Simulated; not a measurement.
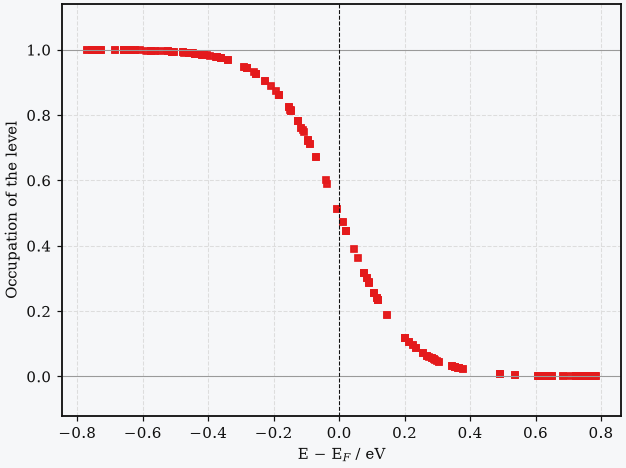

Occupations of the one-electron levels of the k mesh against their energy, from a run on FeGe, space group P2_13 (No. 198), 8 atoms in the cell, with the program.

> Which smearing scheme was used (Fermi-Dirac, Gaussian, Methfessel-Paxton or cold), and about what width?

Fermi-Dirac smearing with a width of 0.1 eV. The occupations stay between 0 and 1 and have long exponential tails; the slope at the Fermi level is 1/(4 × width).

The run behind this (8 atoms in its input) took 4.9 min (wall time) on one thread of Arm Neoverse V2. The host was shared, so the time is rough. The program was a development build.
